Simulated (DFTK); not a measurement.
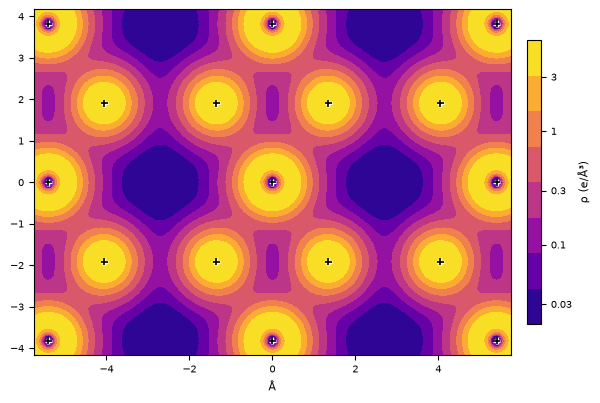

The valence electron density on a plane through atoms (crosses mark nuclei in the plane).

These are results of DFTK, Kohn-Sham DFT of a periodic cell, PBE, dojo.nc.sr.PBE.v0_4_1.standard.upf, not measurements.

Candidates:
A. Fe, a = 2.31 Å, b = 2.31 Å, c = 23.80 Å, α = 90.00°, β = 90.00°, γ = 90.00°. Spin-polarised.
B. PbO2, a = 5.40 Å, b = 5.40 Å, c = 5.40 Å, α = 90.00°, β = 90.00°, γ = 90.00°. Space group Fm-3m; a cell that goes back to a database of computed crystals (as listed there, or changed since), not necessarily the ambient phase.
C. Sc, a = 3.83 Å, b = 3.83 Å, c = 3.44 Å, α = 90.00°, β = 90.00°, γ = 90.00°. Space group I4/mmm; a cell that goes back to a database of computed crystals (as listed there, or changed since), not necessarily the ambient phase.

Q: Which candidate gave the map?

A: Candidate B: PbO2 on the (110) plane of the conventional cell, which holds Pb and O. Pb–O (2.34 Å): ρ at the midpoint is about 0.44 e/Å³.

Run times: 3 timed runs behind this (PBE single point) needed 93 s to 25 min of wall time each, on one thread of various AMD EPYC and Intel Xeon processors. Launch command: `julia --threads=1 run.jl`. The hosts were shared with other jobs.
